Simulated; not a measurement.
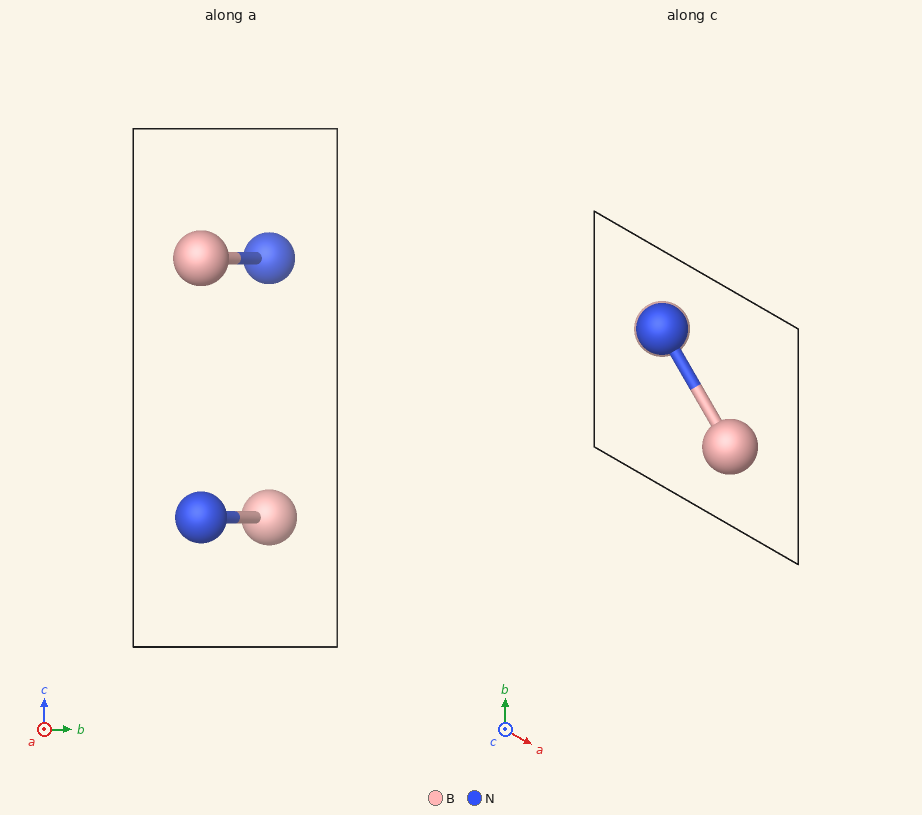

The crystal in a ball-and-stick representation, seen along the a axis and along the c axis. The lines enclose the simulation cell; boundary atoms appear with their images.

Input
```yaml
crystal:
  lattice:
    - [2.480160261, 0.0, 0.0]
    - [-1.2400801305, 2.1478817915, 0.0]
    - [0.0, 0.0, 5.4562130883]
  atoms:
    - { symbol: B, position: [0.3333333333, 0.6666666667, 0.25] }
    - { symbol: B, position: [0.6666666667, 0.3333333333, 0.75] }
    - { symbol: "N", position: [0.3333333333, 0.6666666667, 0.75] }
    - { symbol: "N", position: [0.6666666667, 0.3333333333, 0.25] }
basis:
  ecutwfc: 420
kpoints:
  mp_grid: { grid: [12, 12, 4] }
hamiltonian:
  xc: pbesol
scf:
  occupations: { method: fixed }
output:
  eigenvalues: true
phonons:
  method: dfpt
  dielectric: true
  rigid_motions: translations
  eigenvectors: true
```
Run as:
```sh
dft run input.yaml --threads 1 --pin off --max-ram 1228MiB --backend cpu --events-out ev --progress --plain --runs-dir out
```

Method used: DFT PBEsol, scalar-relativistic, plane waves, PAW. It ran with a kinetic-energy cutoff of 420 eV, a 12×12×4 grid in reciprocal space, no spin polarisation.

Does it come out as a metal, or with a gap?

An insulator at this level, with a gap of 3.84 eV on the k-mesh (the true edges may lie between mesh points, so the gap can be somewhat smaller).

State the electronic part of the dielectric constant.

ε∞ averages 5.1.

Provenance: a structure as deposited in the Crystallography Open Database. The cell was then strained or its atoms displaced on purpose. It was run through an electronic-structure code as a DFT input.

Cost: the PBEsol phonon run behind this needed 1.9 min of wall time on one thread of Arm Neoverse N1. The host was shared, so the time is rough. The program was a development build.
